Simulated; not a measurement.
TaN: several calculations on one system

## 1. Relaxation

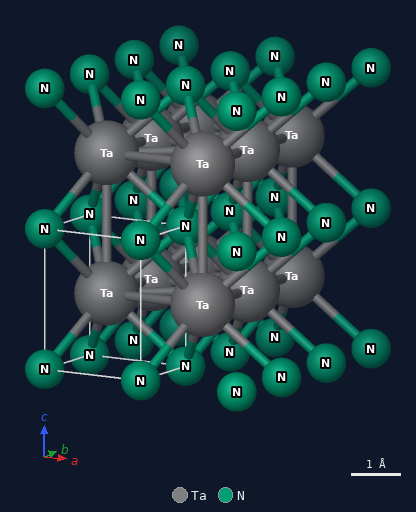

This is the input geometry for a relaxation of a crystal of TaN (set up in P-6m2). The picture is a ball-and-stick view of the cell of the calculation, repeated 2 × 3 × 2 with one cell outlined, seen slightly off an axis.

These are results of DFT PBEsol, scalar-relativistic, plane waves, PAW, not measurements.

Input file:
```yaml
crystal:
  lattice:
    - [2.9379988584, 0.0, 0.0]
    - [-1.4689994292, 2.5443816477, 0.0]
    - [0.0, 0.0, 2.883]
  atoms:
    - { symbol: Ta, position: [0.3333333333, 0.6666666667, 0.5] }
    - { symbol: "N", position: [0.0, 0.0, 0.0] }
basis:
  ecutwfc: 420
kpoints:
  mp_grid: { grid: [18, 18, 14] }
hamiltonian:
  xc: pbesol
scf:
  occupations: { method: gaussian, width: 0.1 }
output:
  forces: true
  stress: true
  eigenvalues: true
relax:
  adjacent_minimum: "off"
  f_tol: 0.005
  max_steps: 80
  cell: { stress_tol: 0.05 }
```

Command:
```bash
dft run input.yaml --threads 1 --pin off --max-ram 3072MiB --backend cpu --events-out ev --progress --plain --runs-dir out
```

What does the optimiser find from here?

No atom moves by more than 0.005 Å relative to the cell. Cell: a = b 2.938 → 2.924 Å (−0.5 %), c 2.883 → 2.871 Å (−0.4 %). Volume −1.4 %. Some distances before and after: Ta1–Ta1 2.938 → 2.924 Å, Ta1–Ta1 (another image) 2.883 → 2.871 Å, Ta1–N2 2.226 → 2.216 Å. The space group stays P-6m2 (No. 187). The energy falls by 2.3 meV per atom in 4 accepted moves (6 points after the start). All forces vanish by symmetry, so only the cell relaxes. The pressure goes from −4.87 to 0.00 GPa. The SCF was repeated twice at an unchanged geometry on a basis and grid sized afresh for the cell, which shifted the energy by 0.4 meV per atom at most.

## 2. Relaxation

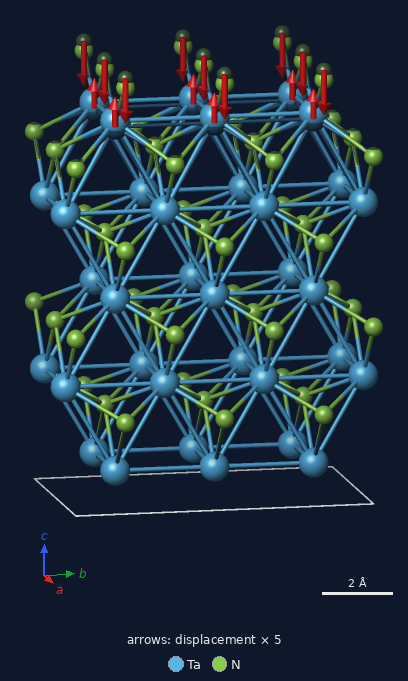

A relaxation of a slab of composition TaN (cut from the P-6m2 phase). The starting structure is drawn faded, the final one solid; red arrows show the displacements, 5 times their true length.

The picture is a ball-and-stick view of the 2 × 3 repeat of the cell, outlined in the plane, without the vacuum, seen slightly off an axis.

Case: (1 0 0) slab, atoms relaxed. The slab is the (1 0 0) face of TaN.

Computed with an electronic-structure code, DFT PBEsol, scalar-relativistic, plane waves, PAW.

Input file:
```yaml
crystal:
  lattice:
    - [2.8707276426, 0.0, 0.0]
    - [0.0, 2.9239890448, 0.0]
    - [0.0, 0.0, 26.8171610347]
  atoms:
    - { symbol: Ta, position: [0.5, 0.5, 0.2796716621] }
    - { symbol: "N", position: [0.0, 0.5, 0.3426226158] }
    - { symbol: Ta, position: [0.5, 0.0, 0.3740980926] }
    - { symbol: "N", position: [0.0, 0.0, 0.4370490463] }
    - { symbol: Ta, position: [0.5, 0.5, 0.4685245232] }
    - { symbol: "N", position: [0.0, 0.5, 0.5314754768] }
    - { symbol: Ta, position: [0.5, 0.0, 0.5629509537] }
    - { symbol: "N", position: [0.0, 0.0, 0.6259019074] }
    - { symbol: Ta, position: [0.5, 0.5, 0.6573773842] }
    - { symbol: "N", position: [0.0, 0.5, 0.7203283379] }
basis:
  ecutwfc: 420
kpoints:
  mp_grid: { grid: [12, 12, 1] }
hamiltonian:
  xc: pbesol
scf:
  occupations: { method: gaussian, width: 0.1 }
output:
  forces: true
  eigenvalues: true
  write_density: true
  write_potential: true
  elf: true
  volumetric_format: npy
relax:
  adjacent_minimum: "off"
  f_tol: 0.02
  max_steps: 60
efield:
  axis: 3
  dipole_correction: true
  ramp_width: 0.04
```

Command:
```bash
dft run input.yaml --threads 1 --pin off --max-ram 2560MiB --backend cpu --events-out ev --progress --plain --runs-dir out
```

What happened in the run?

After 4 accepted moves (6 points after the start) the energy has fallen by 1.372 eV per cell of the calculation. Largest force component: 5.1 eV/Å at the start, 0.017 eV/Å at the end. The line search rejected the trial step at point 2 of the run, counted from 0. 1 step only repeated the SCF at the same geometry. N10 moves most relative to the structure's centre: 0.27 Å along the normal (−c). By element the largest moves are N 0.27 Å, Ta 0.18 Å. The lattice vectors keep their values. Among the contacts that change: Ta9–N10 2.216 → 1.898 Å, Ta7–Ta9 2.924 → 3.054 Å, N8–Ta9 2.216 → 2.314 Å, Ta7–N8 2.216 → 2.154 Å. Among the angles between lasting bonds that change: Ta9–N10–Ta9 80.7° → 98.3°, Ta9–N8–Ta9 135.2° → 124.6°, Ta7–N8–Ta9 135.2° → 139.5°.

## 3. A change

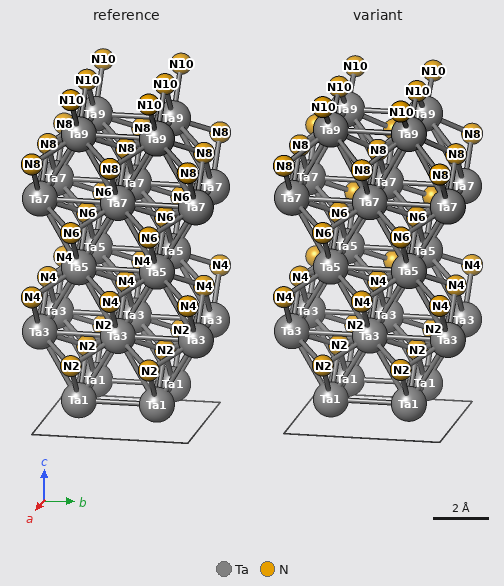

Left: a (1 0 0) slab of TaN as cut from the relaxed bulk. Right: the same structure after one change, at the same scale. A ball-and-stick model of the 2 × 2 repeat of the cell, outlined in the plane, without the vacuum, seen slightly off an axis.

All numbers below come from an electronic-structure code, DFT PBEsol, scalar-relativistic, plane waves, PAW. Set-up: plane-wave cutoff 420 eV; occupations gaussian; smearing width 0.1 eV; no spin polarisation. The k-mesh is chosen for each cell (12×12×14, 12×12×1).

The atoms of the slab are relaxed at the bulk's in-plane cell.

Q: And its effect?

A: The surface energy (mean of the two faces) falls from 7.51 to 6.20 J/m². The top spacing, between the N and Ta planes, goes from 1.69 to 1.24 Å (−26.4 %), the bottom one (Ta to N) from 1.69 to 1.68 Å (−0.7 %). The cell doesn't change. The atom that moves furthest relative to the structure's centre is N10 (0.27 Å along the normal (−c)). By element the largest moves are N 0.27 Å, Ta 0.18 Å. Among the bonded contacts that change: N–Ta 2.216 → 1.898 to 2.314 Å, Ta–Ta 2.924 → 2.908 to 3.054 Å.

Wall time of the runs, where recorded: PBEsol single point (2 runs, 2 to 10 atoms), 11 to 92 s each; PBEsol cell relaxation (2 atoms), 2.6 min; PBEsol relaxation (10 atoms), 9.7 min. They ran on one thread of various Arm Neoverse and Intel Xeon processors. The times give a sense of scale, and aren't a controlled comparison. The hosts were shared with other jobs. The program was a development build.
